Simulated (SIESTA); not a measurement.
**Energy of Ni$_{3}$Si along an even scaling of the cell**

System: Ni$_{3}$Si (4 atoms in the cell).
Method: Kohn-Sham DFT of a periodic cell, PBE, PseudoDojo 0.4 standard, converted to PSML, spin-polarised (SIESTA 5.4.2).

The 7 runs differ only in the geometry, by an even scaling of the cell at fixed fractional positions. The structure derives from an entry of the Crystallography Open Database.

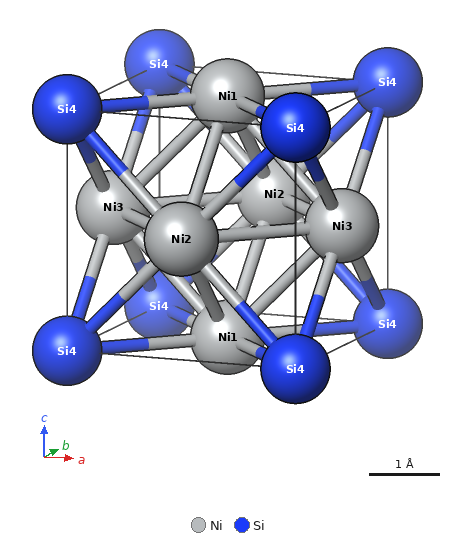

Figure 1. The structure of run 4 (ball-and-stick view of the cell of the calculation, seen slightly off an axis; atoms are numbered from 1 in the order of the input). An atom can appear more than once, as a periodic image.

## Input of run 4
```
SystemName                      SiNi3
SystemLabel                     SiNi3
NumberOfSpecies                 2
NumberOfAtoms                   4
%block ChemicalSpeciesLabel
  1  28 Ni
  2  14 Si
%endblock ChemicalSpeciesLabel

LatticeConstant                 1.0 Ang
%block LatticeVectors
     3.5420000000     0.0000000000     0.0000000000
     0.0000000000     3.5420000000     0.0000000000
     0.0000000000     0.0000000000     3.5420000000
%endblock LatticeVectors
AtomicCoordinatesFormat         Fractional
%block AtomicCoordinatesAndAtomicSpecies
     0.5000000000     0.5000000000     0.0000000000  1  Ni
     0.5000000000     0.0000000000     0.5000000000  1  Ni
     0.0000000000     0.5000000000     0.5000000000  1  Ni
     0.0000000000     0.0000000000     0.0000000000  2  Si
%endblock AtomicCoordinatesAndAtomicSpecies

%block kgrid.MonkhorstPack
    8   0   0  0.0
    0   8   0  0.0
    0   0   8  0.0
%endblock kgrid.MonkhorstPack
XC.Functional                   GGA
XC.Authors                      PBE
PAO.BasisSize                   DZP
PAO.EnergyShift                 0.003 Ry
Mesh.Cutoff                     800 Ry
Spin                            polarized
%block DM.InitSpin
    1   1.000
    2   1.000
    3   1.000
    4   0.000
%endblock DM.InitSpin
OccupationFunction              FD
ElectronicTemperature           0.05 eV
MaxSCFIterations                200
SCF.MustConverge                false
SCF.Mixer.Method                Pulay
SCF.Mixer.Weight                0.1
SCF.Mixer.History               10
SCF.DM.Tolerance                5.0e-05
SCF.H.Tolerance                 1.0e-03 eV
WriteForces                     true
Charge.Mulliken                 end
Charge.Hirshfeld                end
Charge.Voronoi                  end
SaveRho                         true
SaveElectrostaticPotential      true
%block PAO.Basis
  Ni 5
  n=3 0 2
    2.432 0.000
  n=4 0 2
    7.095 0.000
  n=3 1 2
    2.716 0.000
  n=4 1 1
    7.095
  n=3 2 2
    4.466 0.000
%endblock PAO.Basis
```

Command:
```bash
siesta SiNi3.fdf > SiNi3.out 2>&1
```

Run 3 has the same physical settings and fractional positions; its lattice vectors (Å) are:
```
   3.518227    0.000000    0.000000
   0.000000    3.518227    0.000000
   0.000000    0.000000    3.518227
```

## Results, with one run withheld

```csv
run,volume per atom (Å³),"free energy per atom, from the lowest run given (meV)",pressure (GPa)
1,10.443,7.68,8.10
2,10.665,0.00,3.00
3,10.887,?,?
4,11.109,4.65,−5.60
5,11.331,14.73,−8.91
6,11.554,29.19,−12.09
7,11.776,48.35,−15.49
```

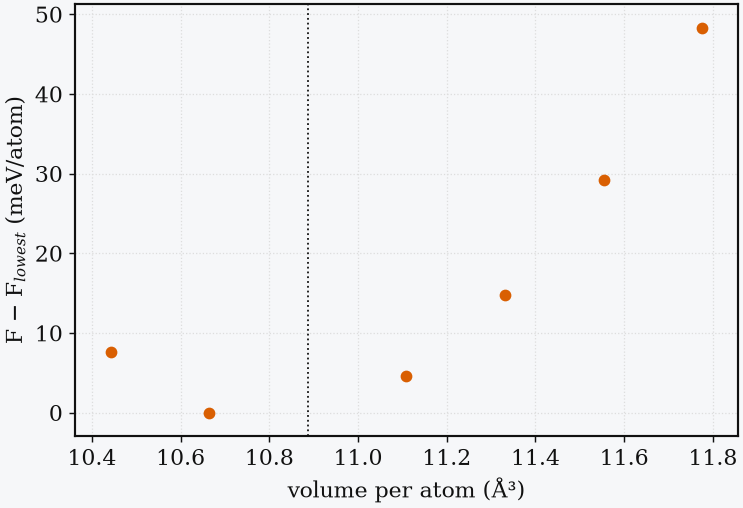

Figure 2. Free energy per atom of the runs given; the dotted line marks run 3.

Fit the runs given and predict run 3.

A cubic polynomial in V^(−2/3) (the Birch–Murnaghan form), fitted to the 6 runs given, misses them by at most 0.29 meV per atom. With x = V^(−2/3) − 0.20061 Å⁻², it reads F = 5.1855 − 3076.9 x + 3.763e+05 x² + 1.0844e+06 x³ (meV per atom). At run 3 it gives −0.60 meV per atom, and the run itself gives −0.65. The slope of the fit gives a pressure −dF/dV of −1.63 GPa there, and the run prints −1.97 GPa. The two needn't agree exactly: the fit is approximate, and the printed stress carries an error of its own. The fit has its minimum at 10.803 Å³ per atom, where V d²F/dV² gives 215 GPa: the bulk modulus at this level, since symmetry fixes the shape and the positions.

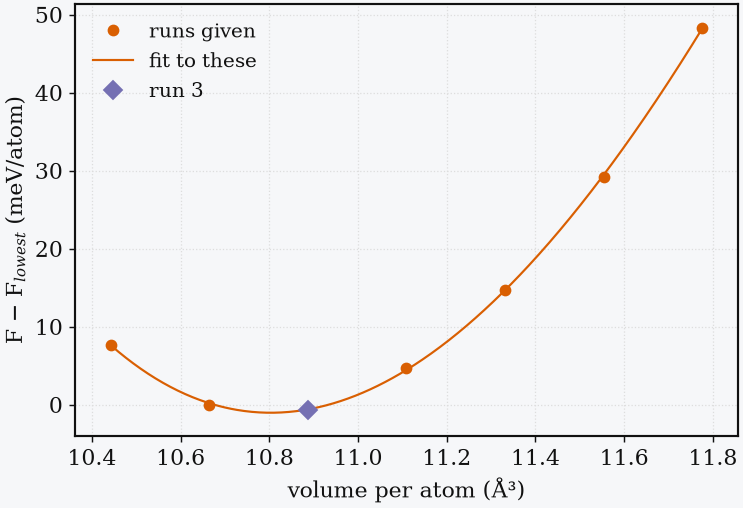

Figure 3. The fit and the withheld run.

## Some lines of the output (run 3)
```
[...]
outcell: Cell volume (Ang**3)        :     43.5484
stepf: Fermi-Dirac step function
siesta: Etot    =    -13805.928858
siesta: FreeEng =    -13805.957709
        iscf     Eharris(eV)        E_KS(eV)     FreeEng(eV)     dDmax    Ef(eV) dHmax(eV)
siesta: E_KS(eV) =           -13813.0950
siesta: E_KS - E_eggbox =    -13813.0950
siesta: Etot    =    -13813.094985
siesta: FreeEng =    -13813.113719
siesta:         Fermi =      -5.429872
siesta: Cell volume =         43.548354 Ang**3
    Orbital volume contribution        =           3.396199 eV
```

Notes: Points of doubt noted for this run: mulliken charges of long orbitals. With a small basis of atomic orbitals these values can differ much from converged plane-wave results.

Run times: 7 timed runs behind this (PBE single point; inputs of 4 atoms) took 5.2 to 5.9 min of wall time each (median 5.5 min), on one thread of Arm Neoverse V1. The hosts were shared with other jobs.
